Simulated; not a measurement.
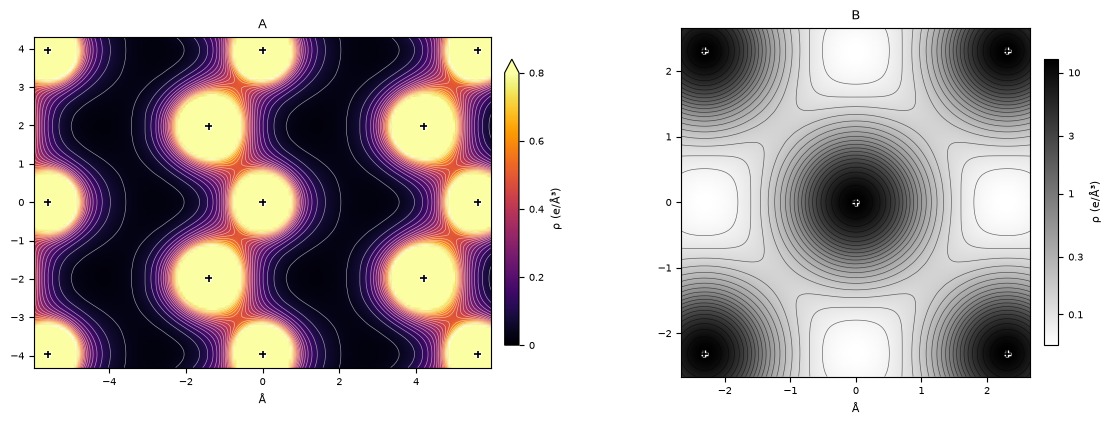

The valence charge density (pseudo) of 2 systems, each on a plane through atoms (crosses mark nuclei in the plane).

Computed with DFT LDA, scalar-relativistic, plane waves, PAW.

System 1: In, the (100) plane of the conventional cell. Space group Fm-3m; a cell that goes back to a database of computed crystals (as listed there, or changed since), not necessarily the ambient phase; computed without spin polarisation.

```
In
1.0
     3.26597   -3.26597    0.00000
     3.26597    3.26597    0.00000
     0.00000    0.00000    4.61934
In
4
Direct
  0.00000 0.00000 0.00000
  0.50000 0.00000 0.50000
  0.50000 0.50000 0.00000
  0.00000 0.50000 0.50000
```

System 2: GaAs, the (101) plane of the conventional cell. Space group F-43m; a cell that goes back to a database of computed crystals (as listed there, or changed since), not necessarily the ambient phase.

```cif
data_structure
_symmetry_space_group_name_H-M 'P 1'
_symmetry_Int_Tables_number 1
_cell_length_a 5.6034
_cell_length_b 5.6034
_cell_length_c 5.6034
_cell_angle_alpha 90.000
_cell_angle_beta 90.000
_cell_angle_gamma 90.000
_cell_volume 175.93
loop_
_atom_site_label
_atom_site_type_symbol
_atom_site_fract_x
_atom_site_fract_y
_atom_site_fract_z
_atom_site_occupancy
Ga1 Ga 0.50000 0.50000 0.00000 1
Ga2 Ga 0.00000 0.50000 0.50000 1
Ga3 Ga 0.00000 0.00000 0.00000 1
Ga4 Ga 0.50000 0.00000 0.50000 1
As1 As 0.75000 0.75000 0.25000 1
As2 As 0.25000 0.75000 0.75000 1
As3 As 0.25000 0.25000 0.25000 1
As4 As 0.75000 0.25000 0.75000 1
```

Question: Match each panel to its system.

Answer: Panel A is system 2, GaAs: the plane holds Ga and As. Ga–As (2.43 Å): ρ at the midpoint is about 0.51 e/Å³. Panel B is system 1, In: the plane holds In. In–In (3.27 Å): ρ is about 0.14 e/Å³ halfway.

Of two timed runs behind this (LDA cell relaxation), the shorter took 4.7 s of wall time and the longer 14 s, on 4 to 8 threads of Arm Neoverse V2 or Intel Xeon 6975P-C (Granite Rapids). Launch command of the longer: `dft run input.yaml --threads 4 --pin off --max-ram 8192MiB --backend cpu --events-out ev --progress --plain --runs-dir out`. The hosts were shared, so the times are rough. The program was a development build.
